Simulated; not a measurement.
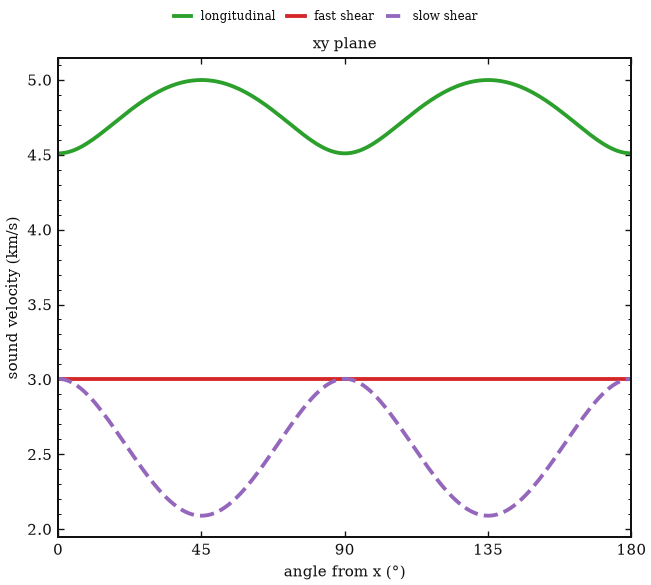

Figure. Sound velocities against the direction of travel in the xy plane, from the elastic constants and the density for InP, space group F-43m (No. 216).

Along x the longitudinal wave runs at 4.51 km/s and the transverse ones at 3.00 and 3.00 km/s, the same along y and z; along x + y they run at 5.00, 3.00 and 2.09 km/s (density 4.81 g/cm³). Over all directions E runs from 57 to 108 GPa, a ratio of 1.88. E is 57 GPa along x, y and z alike, and 108 GPa along the body diagonal x + y + z. The Hill averages are K = 70 GPa and G = 32 GPa; K/G = 2.15.

Computed with an electronic-structure code: plane-wave DFT, no spin polarisation; elastic constants in Voigt order on the axes of the given cell. Level: PBEsol.

- k mesh: 6×6×6
- occupations: fixed
- potentials: built-in PAW
- wave cutoff: 420 eV
- density cutoff: 1680 eV
- program settings: xc grid level 2, xc grid task forces

Starting cell:
```yaml
crystal:
  lattice:
    - [0.00000, 2.93050, 2.93050]
    - [2.93050, 0.00000, 2.93050]
    - [2.93050, 2.93050, 0.00000]
  atoms:
    - { symbol: In, position: [0.00000, 0.00000, 0.00000] }
    - { symbol: P, position: [0.75000, 0.75000, 0.75000] }
```

Cost: the PBEsol elastic-constant run behind this (2 atoms in its input) took 16 s of wall time on 2 threads of Intel Xeon at 2.7 GHz, with a peak memory of 0.39 GiB. The command was `dft run input.yaml --threads 2 --pin off --max-ram 5632MiB --backend cpu --events-out ev --progress --plain --runs-dir out`. The host was shared, so the time is rough. The program was a development build.
